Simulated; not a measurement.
System: Ga₂Pt, space group Fm-3m, 3 atoms in the cell, a database entry, rescaled.

```yaml
crystal:
  lattice:
    - [0.00000, 2.93411, 2.93411]
    - [2.93411, 0.00000, 2.93411]
    - [2.93411, 2.93411, 0.00000]
  atoms:
    - { symbol: Pt, position: [0.00000, 0.00000, 0.00000] }
    - { symbol: Ga, position: [0.25000, 0.25000, 0.25000] }
    - { symbol: Ga, position: [0.75000, 0.75000, 0.75000] }
```

Level of theory: DFT with r2SCAN, PAW plane waves, no spin polarisation, 10×10×10 k mesh, 500 eV cutoff.

Predict the main features of the band structure. The path is Γ–X–U–K–Γ–L–W–X.

A metal: 3 bands cross the Fermi level along this path. Bands cross the Fermi level on Γ–X, K–Γ, Γ–L and L–W, and not on X–U, U–K and W–X. At Γ the nearest levels lie 3.65 eV below and 0.61 eV above the Fermi level.

Spin-orbit coupling is left out, which matters for Pt.

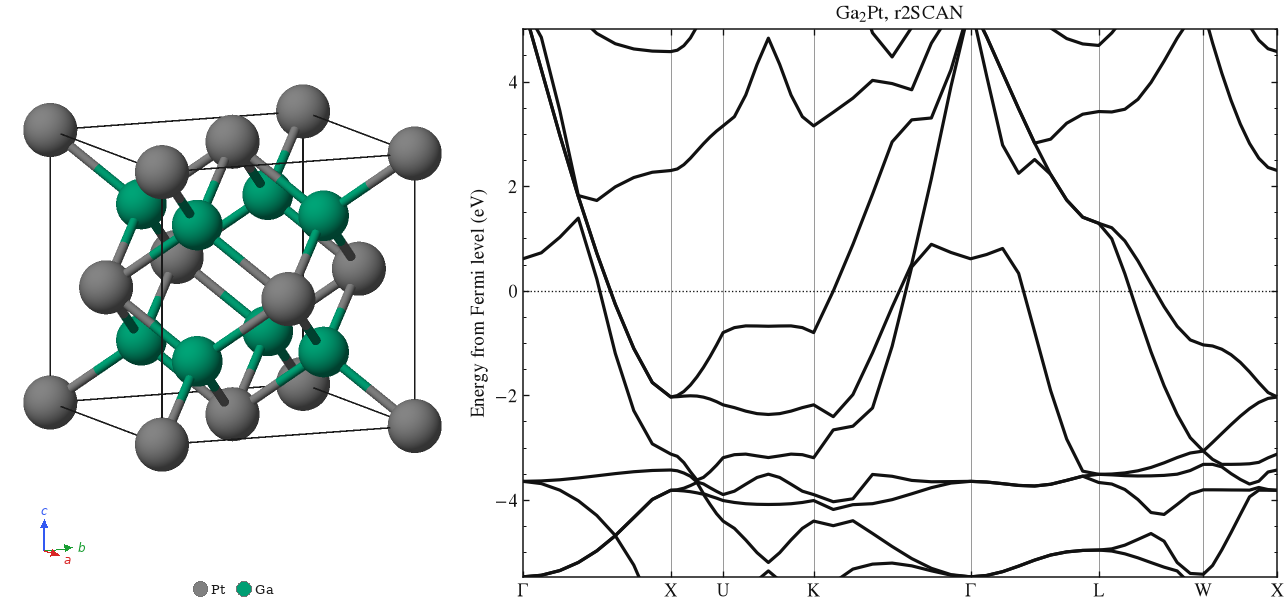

Band structure, beside the structure. Energies are counted from the Fermi level. The path runs straight from each named point to the next.

The run behind this (3 atoms in its input) took 49 s (wall time) on one thread (processor not recorded). The program was a development build.
